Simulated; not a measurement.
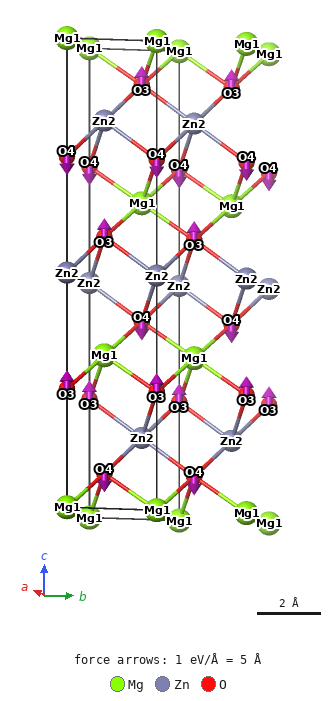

A changed version of solid MgZnO$_{2}$ (built on the database structure type) at its r2SCAN-relaxed geometry, with the computed forces as purple arrows. Style: ball-and-stick. Shown: the conventional cell (3 times the calculation's cell), repeated 1 × 2 × 1 with one cell outlined, from a free direction. Lengths and directions refer to the drawn axes.

Method: DFT, PBE, plane waves, PAW. Set-up: plane-wave cutoff 420 eV; k-point mesh 10 × 10 × 10; occupations fermi dirac; smearing width 0.02 eV; no spin polarisation.

Where do the forces point?

The cell is strained by +3.7 % along c and none across it (volume +3.7 %). The atoms were relaxed with r2SCAN under that strain, and this is a single point on that geometry. Some distances before and after: O–Zn 2.137 → 2.165 Å, Mg–O 2.099 → 2.125 Å. The space group stays R-3m (No. 166). Energy change: −1.1 meV per atom. The pressure goes from 6.8 to 0.5 GPa. The principal stresses (compression positive) are −5.3 GPa along c and 3.4 GPa across it. The largest forces, 0.12 eV/Å, act on O3 and O4; on O3 it points along +c. The band gap goes from 2.68 to 2.36 eV.

Time and hardware: of two timed runs behind this (PBE single point; inputs of 4 atoms), the shorter took 5 s of wall time and the longer 5.2 s, on 4 threads of Intel Xeon at 2.5 GHz (Skylake/Cascade Lake). The hosts were shared, and the program was a development build.
